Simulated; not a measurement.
**What a change does: single-point calculation on C**

System: C (8 atoms in the cell).
Method of run A: DFT PBE, scalar-relativistic, plane waves, PAW, no spin polarisation.

The structure derives from an entry of the Crystallography Open Database. Text and figures count atoms from 1; the logs count them from 0 in places.

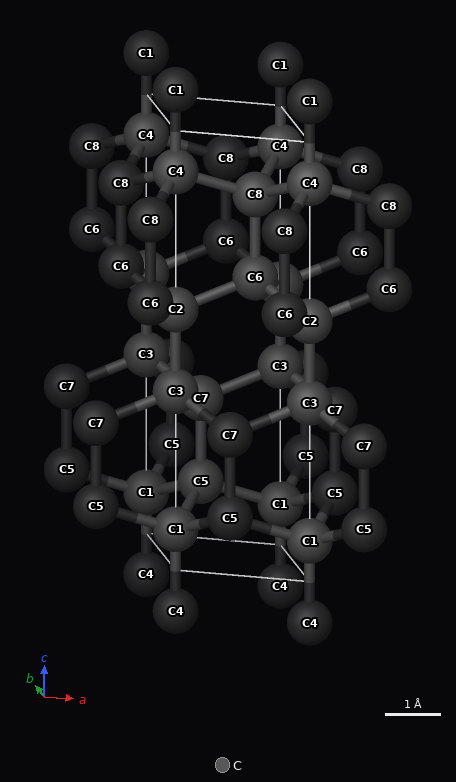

The structure (ball-and-stick view of the cell of the calculation, seen slightly off an axis; neighbours outside the cell are drawn fainter; atoms are numbered from 1 in the order of the input). An atom can appear more than once, as a periodic image. Near neighbours in the periodic cell (some may lie outside the picture): C has 4 C at 1.54 to 1.57 Å.

## Input, run A
```yaml
crystal:
  lattice:
    - [2.5683788613, 0.0, 0.0]
    - [-1.2841894306, 2.2242813405, 0.0]
    - [0.0, 0.0, 8.3045881819]
  atoms:
    - { symbol: C, position: [0.0, 0.0, 0.0929681641] }
    - { symbol: C, position: [0.0, 0.0, 0.5929681641] }
    - { symbol: C, position: [0.0, 0.0, 0.4070318359] }
    - { symbol: C, position: [0.0, 0.0, 0.9070318359] }
    - { symbol: C, position: [0.3333333333, 0.6666666667, 0.1555285626] }
    - { symbol: C, position: [0.6666666667, 0.3333333333, 0.6555285626] }
    - { symbol: C, position: [0.3333333333, 0.6666666667, 0.3444714374] }
    - { symbol: C, position: [0.6666666667, 0.3333333333, 0.8444714374] }
basis:
  ecutwfc: 420
kpoints:
  mp_grid: { grid: [12, 12, 4] }
hamiltonian:
  xc: pbe
scf:
  occupations: { method: gaussian, width: 0.05 }
output:
  forces: true
  stress: true
  eigenvalues: true
```

Launched with:
```bash
dft run input.yaml --threads 2 --pin off --max-ram 5120MiB --backend cpu --events-out ev --progress --plain --runs-dir out
```

Hardware: 2 threads of Intel Xeon @ 2.50GHz (Skylake/Cascade Lake), 189 GiB of memory available, shared host.

## Output, shortened to warnings, some set-up lines, iterations and results (run A)
```
Basis set: ecut = 420 eV, 957 PW (Γ), exchange–correlation on 36×36×120 points (8 copies of the dense FFT grid, shifted against one another)
Symmetry: 24 space group operations
k-points: 57 of 576
Initial density: superposition of atomic densities (neutral atoms: chi_scale 0, normalization atom), corrected by the library's trained network
[...]
SCF iter   1: F=—  HF=-2006.254237 eV  |F-HF|=—  |Δ(HF+E_count)|=         —  Δρ=3.06e-3  dr2=3.25e-3  ethr=1.77e-3  ⟨swp⟩=5.9  Hψ=6451  notcnv=0  defer=16
SCF iter   2: F=—  HF=-2006.253426 eV  |F-HF|=—  |Δ(HF+E_count)|=   8.12e-4  Δρ=1.26e-3  dr2=3.09e-4  ethr=1.01e-5  ⟨swp⟩=2.2  Hψ=2630  notcnv=0  defer=51
SCF iter   3: F=—  HF=-2006.253559 eV  |F-HF|=—  |Δ(HF+E_count)|=   1.33e-4  Δρ=4.51e-4  dr2=3.27e-5  ethr=9.66e-7  ⟨swp⟩=2.9  Hψ=2185  notcnv=0  defer=19
SCF iter   4: F=—  HF=-2006.253595 eV  |F-HF|=—  |Δ(HF+E_count)|=   3.53e-5  Δρ=9.04e-5  dr2=1.08e-6  ethr=1.02e-7  ⟨swp⟩=2.7  Hψ=2250  notcnv=0  defer=19
SCF iter   5: F=-2006.253596 eV  HF=-2006.253596 eV  |F-HF|=1.96e-8  |Δ(HF+E_count)|=   1.67e-6  Δρ=9.53e-6  dr2=1.66e-8  ethr=3.39e-9  ⟨swp⟩=2.4  Hψ=2016  notcnv=0  defer=19
SCF iter   6: F=-2006.253596 eV  HF=-2006.253596 eV  |F-HF|=6.23e-10  |Δ(HF+E_count)|=   2.24e-8  Δρ=1.23e-6  dr2=2.68e-10  ethr=5.19e-11  ⟨swp⟩=5.2  Hψ=4777  notcnv=0
SCF 1 converged in 6 iterations: F = -2006.253596 eV  dr2 = 2.68e-10
SCF converged after 6 iterations
Free energy (F): -2006.253596 eV
Harris-Foulkes:  -2006.253596 eV  (|F-HF|=6.23e-10)
Internal energy: -2006.253596 eV  (E = F + TS)
E sigma→0 (E₀):  -2006.253596 eV
Fermi energy:    14.774287 eV
--- Per-component energies (eV) ---
  E_band       = 122.135444
  E_kinetic    = 726.145112
  E_local      = -504.866568  (includes V_loc(G=0)·N_el)
  E_nonlocal   = 211.315746
  E_hartree    = 110.642916
  E_xc         = -386.626762
  E_vxc        = -479.756571  (∫ρ·V_xc dr)
  E_paw        = -792.708393  (= ΣΔE_a)
  E_vpaw       = -51.988156  (= ΣTr[D̂ρ^β])
  E_aug_tail   = 0.000075  (compensation charges beyond the density's cutoff)
  E_ewald      = -1370.155721
  E_smearing   = -0.000000  (= −TS)
  E_closure    = 0.000000  (closes the sum)
  Σ components = -2006.253596   (vs F -2006.253596, Δ=0.00e0)
--- Forces (eV/Å), atoms counted from 1 ---
  atom   1  C     -0.00000000    -0.00000000     0.01131518
  atom   2  C      0.00000000     0.00000000     0.01131518
  atom   3  C     -0.00000000    -0.00000000    -0.01131518
  atom   4  C      0.00000000     0.00000000    -0.01131518
  atom   5  C     -0.00000000     0.00000000    -0.05960476
  atom   6  C      0.00000000    -0.00000000    -0.05960476
  atom   7  C     -0.00000000     0.00000000     0.05960476
  atom   8  C      0.00000000    -0.00000000     0.05960476
  max |Σ_I F_I| component: 5.55e-17 eV/Å
--- Stress (GPa, compression-positive) ---
      -22.934652      -0.000000      -0.000000
       -0.000000     -22.934652      -0.000000
       -0.000000      -0.000000      -1.227795
  P = ⅓ Tr σ = -15.6990 GPa (-156.990 kbar)
```

The input of run B differs as follows (lines with − go, lines with + come):
```diff
-  mp_grid: { grid: [12, 12, 4] }
+  mp_grid: { grid: [12, 11, 5] }
+  max_iter: 50
```

What does this change do to the results?

The free energy of run B is 0.01 meV per atom higher, which comes mainly from the change of mesh; a solver setting shouldn't move a converged energy. The number of SCF iterations is the same. The irreducible k-points go from 57 to 201. On the same kind of shared host run B took about 2.8 times as long.

## Output, shortened to warnings, some set-up lines, iterations and results (run B)
```
Warning: crystal.symmetry: narrowed to the stabiliser of the k-point mesh — unitary ops 24 → 4; excluded 20 operations that carry a point of the 12×11×5 mesh (shift [0, 0, 0]) off the mesh (the run samples exactly the mesh kpoints.mp_grid names, as under crystal.symmetry.detect: false, and its converged state has the mesh's symmetry, not the crystal's; ε∞, the Born charges and the force constants …
Basis set: ecut = 420 eV, 957 PW (Γ), exchange–correlation on 36×36×120 points (8 copies of the dense FFT grid, shifted against one another)
Symmetry: 4 space group operations
k-points: 201 of 660
Initial density: superposition of atomic densities (neutral atoms: chi_scale 0, normalization atom), corrected by the library's trained network
[...]
SCF iter   1: F=—  HF=-2006.254303 eV  |F-HF|=—  |Δ(HF+E_count)|=         —  Δρ=3.06e-3  dr2=3.26e-3  ethr=1.77e-3  ⟨swp⟩=5.9  Hψ=22763  notcnv=0  defer=52
SCF iter   2: F=—  HF=-2006.253361 eV  |F-HF|=—  |Δ(HF+E_count)|=   9.42e-4  Δρ=1.26e-3  dr2=3.10e-4  ethr=1.02e-5  ⟨swp⟩=2.1  Hψ=9283  notcnv=0  defer=174
SCF iter   3: F=—  HF=-2006.253494 eV  |F-HF|=—  |Δ(HF+E_count)|=   1.33e-4  Δρ=4.53e-4  dr2=3.31e-5  ethr=9.70e-7  ⟨swp⟩=2.8  Hψ=7691  notcnv=0  defer=46
SCF iter   4: F=—  HF=-2006.253528 eV  |F-HF|=—  |Δ(HF+E_count)|=   3.42e-5  Δρ=9.10e-5  dr2=1.10e-6  ethr=1.03e-7  ⟨swp⟩=2.7  Hψ=7946  notcnv=0  defer=46
SCF iter   5: F=-2006.253530 eV  HF=-2006.253530 eV  |F-HF|=2.05e-8  |Δ(HF+E_count)|=   1.68e-6  Δρ=9.77e-6  dr2=1.74e-8  ethr=3.42e-9  ⟨swp⟩=2.4  Hψ=7330  notcnv=0  defer=46
SCF iter   6: F=-2006.253530 eV  HF=-2006.253530 eV  |F-HF|=6.59e-10  |Δ(HF+E_count)|=   2.34e-8  Δρ=1.25e-6  dr2=2.79e-10  ethr=5.43e-11  ⟨swp⟩=5.0  Hψ=16331  notcnv=0
SCF 1 converged in 6 iterations: F = -2006.253530 eV  dr2 = 2.79e-10
SCF converged after 6 iterations
Free energy (F): -2006.253530 eV
Harris-Foulkes:  -2006.253530 eV  (|F-HF|=6.59e-10)
Internal energy: -2006.253530 eV  (E = F + TS)
E sigma→0 (E₀):  -2006.253530 eV
Fermi energy:    14.774608 eV
--- Per-component energies (eV) ---
  E_band       = 122.135452
  E_kinetic    = 726.145799
  E_local      = -504.866283  (includes V_loc(G=0)·N_el)
  E_nonlocal   = 211.314811
  E_hartree    = 110.642876
  E_xc         = -386.626944
  E_vxc        = -479.756798  (∫ρ·V_xc dr)
  E_paw        = -792.708143  (= ΣΔE_a)
  E_vpaw       = -51.987881  (= ΣTr[D̂ρ^β])
  E_aug_tail   = 0.000075  (compensation charges beyond the density's cutoff)
  E_ewald      = -1370.155721
  E_smearing   = -0.000000  (= −TS)
  E_closure    = 0.000000  (closes the sum)
  Σ components = -2006.253530   (vs F -2006.253530, Δ=0.00e0)
--- Forces (eV/Å), atoms counted from 1 ---
  atom   1  C      0.00000767     0.00001669     0.01127799
  atom   2  C     -0.00000767    -0.00001669     0.01127799
  atom   3  C      0.00000767     0.00001669    -0.01127799
  atom   4  C     -0.00000767    -0.00001669    -0.01127799
  atom   5  C      0.00000102    -0.00001971    -0.05957202
  atom   6  C     -0.00000102     0.00001971    -0.05957202
  atom   7  C      0.00000102    -0.00001971     0.05957202
  atom   8  C     -0.00000102     0.00001971     0.05957202
  max |Σ_I F_I| component: 0.00e0 eV/Å
--- Stress (GPa, compression-positive) ---
      -22.935793       0.000056       0.000000
        0.000056     -22.935818       0.000000
        0.000000       0.000000      -1.226253
  P = ⅓ Tr σ = -15.6993 GPa (-156.993 kbar)
```

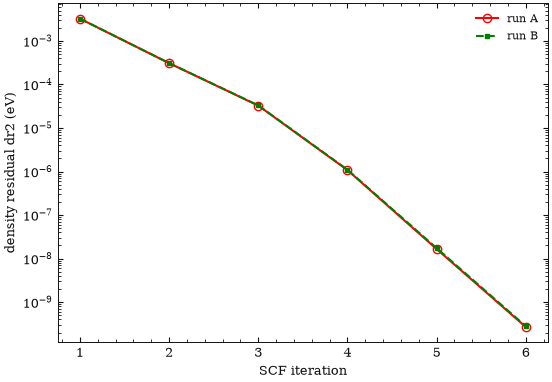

Convergence of the two runs: density residual dr2 against the SCF iteration. Run A takes 6 iterations in all, and run B takes 6.

## The two runs side by side

```csv
quantity,run A,run B
outcome,converged,converged
free energy per atom (eV),−250.7817,−250.7817
gap on the mesh (eV),4.23,4.23
pressure (GPa),−15.70,−15.70
largest force (eV/Å),0.060,0.060
SCF iterations,6,6
irreducible k-points,57,201
plane waves at Γ,957,957
wall time (shared host),4 s,11 s
```

For run B: The input was spoiled on purpose: a mesh that breaks the symmetry (`kpoints.mp_grid.grid`). It hardly changed the energy here: the run converged to that of the sound run within 1 meV per atom. Warnings: the k-point mesh lowers the symmetry that the run can use.
